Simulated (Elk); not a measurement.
Run report: CdTe, single-point calculation

System: CdTe (F-43m, 2 atoms in the cell).
Method: DFT, LDA (Perdew-Wang), all-electron APW+lo, Dirac cores, scalar-relativistic bands; ground state, no spin polarisation (Elk 11.2.3 (patched build)).

The structure derives from an entry of the Crystallography Open Database.

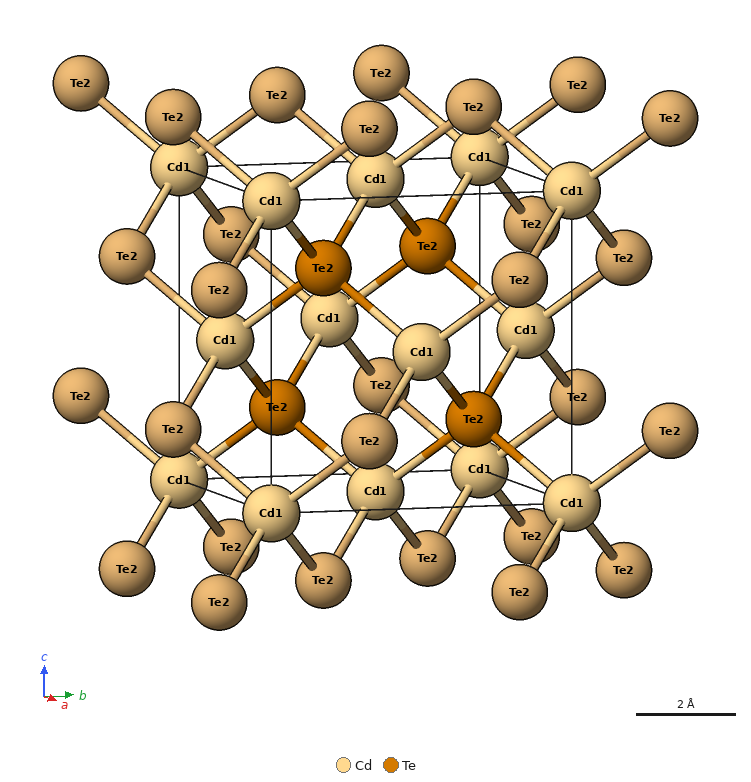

Figure 1. The structure as given in the input (ball-and-stick view of the cell 4 times as large as that of the calculation, set on its symmetry axes, seen slightly off an axis; neighbours outside the cell are drawn fainter; atoms are numbered from 1 in the order of the input).

**The input (elk.in)**
```
tasks
  0

xctype
  3

rgkmax
  7.5

gmaxvr
  14.0

lmaxapw
  9

lmaxo
  7

lmaxi
  2

nrmtscf
  1.5

lradstp
  4

nempty
  5

epspot
  1e-06

epsengy
  0.0001

maxscl
  150

swidth
  0.001

sppath
  './'

avec
  0.00000000000 6.05657222943 6.05657222943
  6.05657222943 0.00000000000 6.05657222943
  6.05657222943 6.05657222943 0.00000000000

atoms
  2
  'Cd.in'
  1
  0.000000000000 0.000000000000 0.000000000000   0.000 0.000 0.000
  'Te.in'
  1
  0.750000000000 0.750000000000 0.750000000000   0.000 0.000 0.000

ngridk
  6 6 6
```

Launched with:
```bash
OMP_NUM_THREADS=1 elk
```

**Standard output**
```
┌─────────────────────────────────┐
│ Elk code version 11.2.3 started │
└─────────────────────────────────┘

┌──────────────────┐
│ Current task : 0 │
└──────────────────┘

Warning(gndstate): core states of species 1 leak from the muffin-tin :   0.6446613868E-03

Warning(gndstate): core states of species 2 leak from the muffin-tin :   0.1118008009E-02

┌──────────────────┐
│ Elk code stopped │
└──────────────────┘
```

**INFO.OUT (set-up, first and last loops)**
```
┌─────────────────────────┐
│ Elk code version 11.2.3 │
└─────────────────────────┘

All units are atomic (Hartree, Bohr, etc.)

┌─────────────────────────────────────────────────┐
│ Ground-state run starting from atomic densities │
└─────────────────────────────────────────────────┘

Lattice vectors :
   0.000000000       6.056572229       6.056572229
   6.056572229       0.000000000       6.056572229
   6.056572229       6.056572229       0.000000000

Reciprocal lattice vectors :
 -0.5187080306      0.5187080306      0.5187080306
  0.5187080306     -0.5187080306      0.5187080306
  0.5187080306      0.5187080306     -0.5187080306

Unit cell volume      :    444.3351787
Brillouin zone volume :   0.5582502249

Muffin-tin inner radius fraction :   0.1000000000E-01

Nuclei treated as point charges

Species : 1 (Cd)
 parameters loaded from : Cd.in
 name : cadmium
 nuclear charge    :   -48.00000000
 electronic charge :    48.00000000
 atomic mass :    204912.7176
 muffin-tin radius :    2.420000000
 number of radial points in muffin-tin :    897
 inner part over the whole radius :   0.9366388273E-02
 number on inner part of muffin-tin    :    641
 approximate nuclear radius :   0.8708852602E-04
 number of mesh points to nuclear radius :    336
 atomic positions (lattice), magnetic fields (Cartesian) :
  1 :   0.00000000  0.00000000  0.00000000    0.00000000  0.00000000  0.00000000

Species : 2 (Te)
 parameters loaded from : Te.in
 name : tellurium
 nuclear charge    :   -52.00000000
 electronic charge :    52.00000000
 atomic mass :    232600.5708
 muffin-tin radius :    2.420000000
 number of radial points in muffin-tin :    897
 inner part over the whole radius :   0.9962720226E-02
 number on inner part of muffin-tin    :    645
 approximate nuclear radius :   0.8944870508E-04
 number of mesh points to nuclear radius :    339
 atomic positions (lattice), magnetic fields (Cartesian) :
  1 :   0.75000000  0.75000000  0.75000000    0.00000000  0.00000000  0.00000000

Total number of atoms per unit cell :    2
Total muffin-tin volume :    118.7311578
 ratio of muffin-tin to unit cell volume :   0.2672107983

Spin treatment :
 spin-unpolarised

Number of Bravais lattice symmetries :   48
Number of crystal symmetries         :   24
Crystal has no inversion symmetry
Complex Hermitian eigensolver will be used

k-point grid :      6     6     6
k-point offset :    0.000000000       0.000000000       0.000000000
k-point set is reduced with full crystal symmetry group
Total number of k-points :       22

Muffin-tin radius times maximum |G+k| :    7.500000000
 using average radius
Maximum |G+k| for APW functions       :    3.099173554
Maximum (1/2)|G+k|²                   :    4.802438358
Maximum |G| for potential and density :    14.00000000
Constant for pseudocharge density :    8
 order of it for each species :   15  15
 order of it for pair densities of each species (exact exchange by exxq0 0: 16) :   11  11
Radial integration step length :    4

G-vector grid sizes :     40    40    40
Number of G-vectors :    20539

Maximum angular momentum used for
 APW functions            :    9
 outer part of muffin-tin :    7
 inner part of muffin-tin :    2

Total nuclear charge    :   -100.0000000
Total core charge       :    66.00000000
Total valence charge    :    34.00000000
Total excess charge     :    0.000000000
Total electronic charge :    100.0000000

Effective Wigner radius, rₛ :    1.019860323

Number of empty states         :     10
Total number of valence states :     28
Total number of core states    :     66

Third-order local-orbitals added for an l without core states : T
Total number of local-orbitals :     32

Exchange-correlation functional :      3     0     0
 Perdew-Wang/Ceperley-Alder, Phys. Rev. B 45, 13244 (1992)
 gradient requirement :    0
 local density approximation (LDA)

Smearing type :    3
 Fermi-Dirac
Smearing width :   0.1000000000E-02
Effective electronic temperature (K) :    315.7750248

Mixing type :    3
 Broyden mixing, J. Phys. A: Math. Gen. 17, L317 (1984)

Kohn-Sham potential initialised from atomic data

┌──────────────────────────────┐
│ Self-consistent loop started │
└──────────────────────────────┘

┌─────────────────┐
│ Loop number : 1 │
└─────────────────┘

Energies :
 Fermi                       :     0.49627500639703E-01
 sum of occupied eigenvalues :     -7494.5639343646
 electron kinetic            :      13037.787209243
 core electron kinetic       :      12683.992203960
 Coulomb                     :     -25100.420513283
 Coulomb potential           :     -20104.107155260
 nuclear-nuclear             :     -1113.0162659625
 electron-nuclear            :     -27891.246707105
 Hartree                     :      3903.8424597844
 Madelung                    :     -15048.366935653
 xc potential                :     -428.24398834827
 exchange                    :     -310.48549442405
 correlation                 :     -9.5744991290541
 electron entropic           :    -0.29671666747082E-10
 total energy                :     -12382.693297593

Charges :
 core                        :    66.00000000
 valence                     :    34.00000000
 interstitial                :    4.217433554
 muffin-tins (core leakage)
  species : 1 (Cd)
   atom 1                    :    46.16108289     (  0.6752237416E-03)
  species : 2 (Te)
   atom 1                    :    49.62148356     (  0.1141996971E-02)
 total in muffin-tins        :    95.78256645
 total calculated charge     :    99.99805634
 total charge                :    100.0000000
 error                       :   0.1943657436E-02

[... loops left out ...]

┌──────────────────┐
│ Loop number : 16 │
└──────────────────┘

Energies :
 Fermi                       :     0.13790907417385
 sum of occupied eigenvalues :     -7487.6470488117
 electron kinetic            :      13040.338392042
 core electron kinetic       :      12684.635906694
 Coulomb                     :     -25102.478608820
 Coulomb potential           :     -20103.387845773
 nuclear-nuclear             :     -1113.0162659625
 electron-nuclear            :     -27896.117525989
 Hartree                     :      3906.6551831311
 Madelung                    :     -15050.784685934
 xc potential                :     -424.59759508153
 exchange                    :     -310.59786016111
 correlation                 :     -9.5769359167838
 electron entropic           :    -0.60796916402434E-08
 total energy                :     -12382.315012862

Charges :
 core                        :    66.00000000
 valence                     :    34.00000000
 interstitial                :    4.222969188
 muffin-tins (core leakage)
  species : 1 (Cd)
   atom 1                    :    46.28876524     (  0.6446613868E-03)
  species : 2 (Te)
   atom 1                    :    49.48826557     (  0.1118008009E-02)
 total in muffin-tins        :    95.77703081
 total calculated charge     :    99.99811547
 total charge                :    100.0000000
 error                       :   0.1884530941E-02

┌──────────────────────────────┐
│ Self-consistent loop stopped │
└──────────────────────────────┘

Warning : core states of species 1 leak from the muffin-tin :   0.6446613868E-03

Warning : core states of species 2 leak from the muffin-tin :   0.1118008009E-02

Wrote STATE.OUT
```

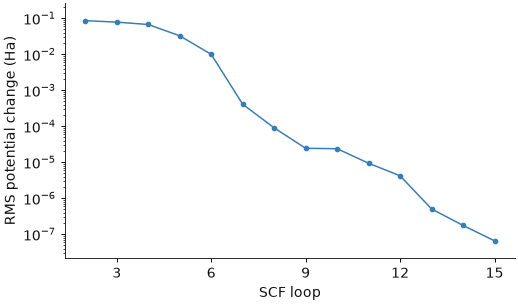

Figure 2. Convergence of the self-consistent field: RMS potential change against the SCF loop. The residual falls at every step.

**Results in brief**

```json
{"quantity": "outcome", "value": "converged"}
{"quantity": "space group (tolerance 0.01 Å)", "value": "F-43m (216)"}
{"quantity": "total energy", "value": "−12382.315013 hartree"}
{"quantity": "Fermi energy", "value": "0.137909 hartree"}
{"quantity": "gap on the k-point mesh", "value": "0.60 eV"}
{"quantity": "hardware", "value": "1 thread of Intel Xeon (Granite Rapids), 64 GiB of memory available, shared host"}
{"quantity": "wall time", "value": "12 s"}
{"quantity": "peak memory", "value": "0.08 GiB"}
```

Warnings of the run: core states of species 1 leak from the muffin-tin; core states of species 2 leak from the muffin-tin.
